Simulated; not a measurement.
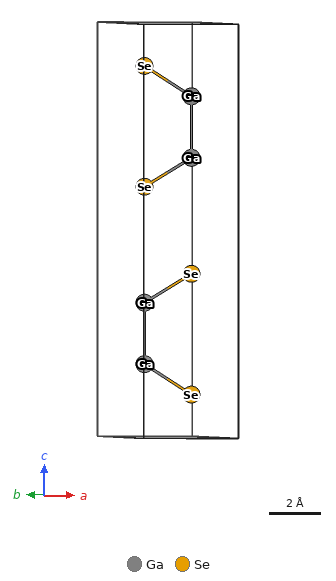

Normal modes of crystalline GaSe, space group P6₃/mmc (No. 194), at the zone centre. A ball-and-stick model of the cell of the calculation, seen from a free direction.

These are results of DFT PBEsol, scalar-relativistic, plane waves, PAW, not measurements. (plane-wave cutoff 420 eV; k-point mesh 12 × 12 × 2; occupations fixed; no spin polarisation)

Frequencies are those without the non-analytic (LO–TO) term.

Q: Give the spectrum at this point.

A: The calculation's cell holds 8 atoms, so there are 21 optical modes, in 11 levels when close ones are counted together. The lowest is so near zero that its sign isn't certain.

| level | symmetry | frequency (cm⁻¹) | activity |
| --- | --- | --- | --- |
| 1 | E₂g | 13 | Raman-active |
| 2 | B₁g | 22 | silent |
| 3 | E₂u | 54 | silent |
| 4 | E₁g | 55 | Raman-active |
| 5 | B₂u | 125 | silent |
| 6 | A₁g | 127 | Raman-active |
| 7 | 4-fold | 204 | not assigned |
| 8 | 4-fold | 209 | not assigned |
| 9 | A₂u | 236 | infrared-active |
| 10 | B₁g | 242 | silent |
| 11 | two close modes | 304 | not assigned |

The displacement patterns (one member of each degenerate set), 6 of the levels:

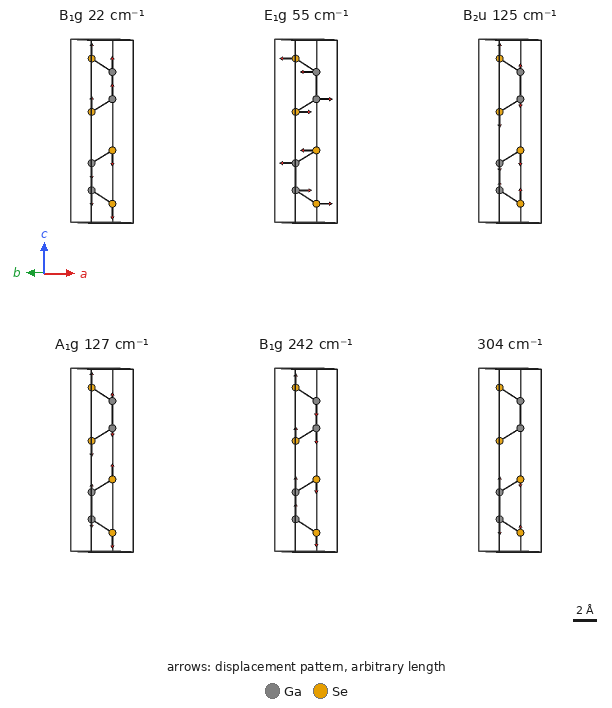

Run time: the PBEsol phonon run behind this took 15 min of wall time on 2 threads of Arm Neoverse V2, with a peak memory of 4.5 GiB. Command: `dft run input.yaml --threads 2 --pin off --max-ram 7168MiB --backend cpu --events-out ev --progress --plain --runs-dir out`. The host was shared, so the time is rough. The program was a development build.
